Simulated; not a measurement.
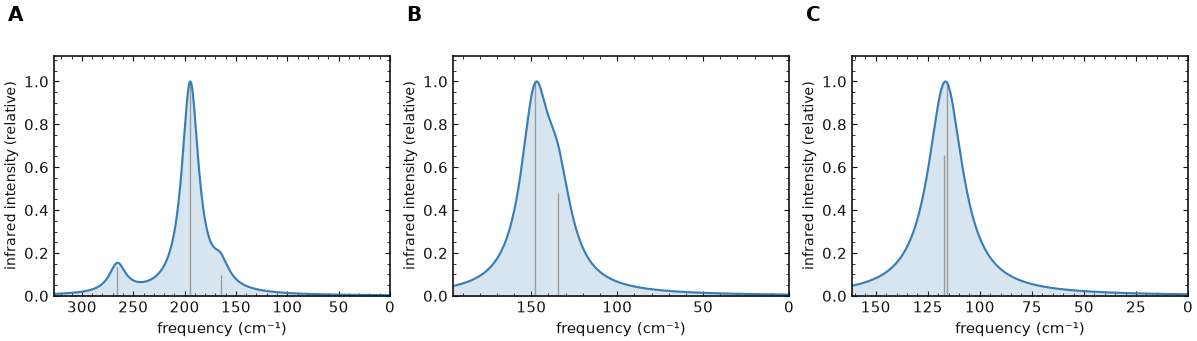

Each panel shows the infrared spectrum of the zone-centre phonons for one of these solids: AgCl, P6_3mc (No. 186), 25.5 Å³/atom; KBr, P6_3/mmc (No. 194), 43.6 Å³/atom; KYS₂, R-3m (No. 166), 25.0 Å³/atom.

Method: perturbation theory at the zone centre of a relaxed insulator, optical modes (intensities summed over a level), dielectric tensors and Born charges, a negative frequency is imaginary, spin-unpolarised plane waves. Level: PBEsol.

Question: Which panel belongs to which solid?

Answer: A is KYS₂ (strongest line at 194.5, highest clear line at 265.4 cm⁻¹); B is AgCl (strongest line at 147.9, highest clear line at 147.9 cm⁻¹); C is KBr (strongest line at 116.0, highest clear line at 117.3 cm⁻¹).

For AgCl, limits of the calculation: response not fully shown to be converged on the k mesh.

For KYS₂, limits of the calculation: response not fully shown to be converged on the k mesh.

Timing: 3 timed runs behind this (PBEsol phonon) took 86 s to 2.4 min of wall time each, on 2 threads (processor not recorded). The program was a development build.
